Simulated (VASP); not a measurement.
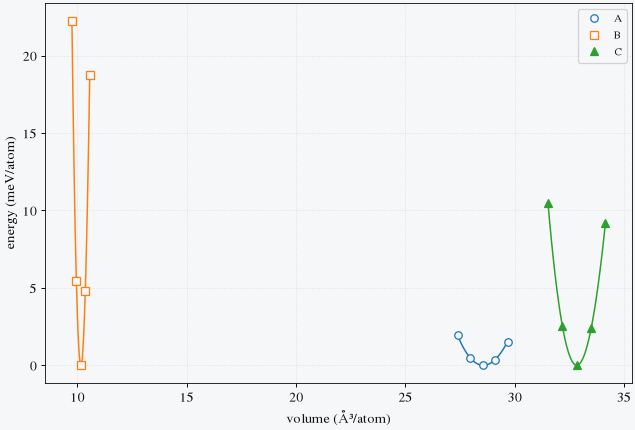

The picture above shows the energy against volume, with one curve for each compound, for CsH, LaSb and WC (all in space group Fm-3m (No. 225)). The labels are replaced by letters.

Computed with VASP 6.6.1: plane-wave DFT, no spin polarisation; energies at scaled volumes of the given cell, shape and fractions fixed, counted from the fit's minimum, third-order Birch-Murnaghan fit. Level: LDA.

potentials VASP PAW LDA potentials, recommended; wave cutoff 520 eV.

### Which letter stands for which compound?

A: CsH; B: WC; C: LaSb.

Time and hardware: 15 timed runs behind this (LDA equation of state) took 4.7 to 60 s of wall time each (median 8.6 s), on one MPI rank of Intel Xeon Platinum 8259CL (Skylake/Cascade Lake) or Intel Xeon Platinum 8488C (Sapphire Rapids). Shared hosts.
